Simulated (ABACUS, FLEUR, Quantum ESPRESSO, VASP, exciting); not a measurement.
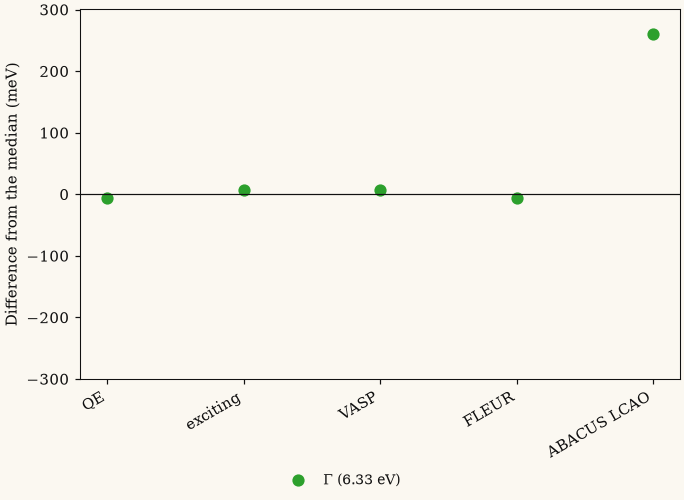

Lowest conduction level at Γ, counted from the valence-band top at Γ, for rocksalt LiCl, space group Fm-3m (No. 225), 2 atoms in the primitive cell; cubic a = 5.130 Å. Five programs ran PBE (no spin polarisation, no spin-orbit coupling) on the same cell and 9×9×9 k mesh. The plot shows each result less the median of the plane-wave and all-electron runs, which the legend gives.

Question: What spread should one expect between these programs?

Answer: The plane-wave and all-electron programs (FLEUR, Quantum ESPRESSO, VASP and exciting) agree within 15 meV at this point. ABACUS LCAO departs by +261 meV (at Γ).

| program | kind | valence electrons | Γ (eV) |
| --- | --- | --- | --- |
| Quantum ESPRESSO | plane waves | 10 | 6.328 |
| exciting | all-electron | – | 6.342 |
| VASP | plane waves | 10 | 6.341 |
| FLEUR | all-electron | – | 6.328 |
| ABACUS LCAO | local basis | 10 | 6.595 |

Settings. SSSP 1.3 efficiency PBE, 748 eV cutoff, Fermi-Dirac smearing of 0.05 eV (Quantum ESPRESSO). all-electron LAPW+lo, shipped species files, valence relativity zora, Fermi-Dirac smearing of 0.05 eV (exciting). VASP PAW PBE potentials, release 64 (Cl, Li_sv), 520 eV cutoff, Fermi-Dirac smearing of 0.05 eV (VASP). all-electron, Fermi-Dirac smearing of 0.05 eV (FLEUR MaX-R8.1 (later development tree)). PseudoDojo NC SR 0.4.1 PBE standard, DZP LCAO (the cutoffs set its grid) basis, Fermi-Dirac smearing of 0.05 eV (ABACUS 3.10.1).

LDA, GGA and most meta-GGA functionals understate gaps. ABACUS LCAO: the atomic orbitals were generated for these runs and aren't a published set. ABACUS LCAO: the basis of atomic orbitals isn't converged, which shifts gaps and empty levels.

Wall times with 2 atoms in the input: PBE single point in Quantum ESPRESSO, 20 s on one thread. The hosts were shared, so the times are rough. Quantum ESPRESSO was version 7.5.
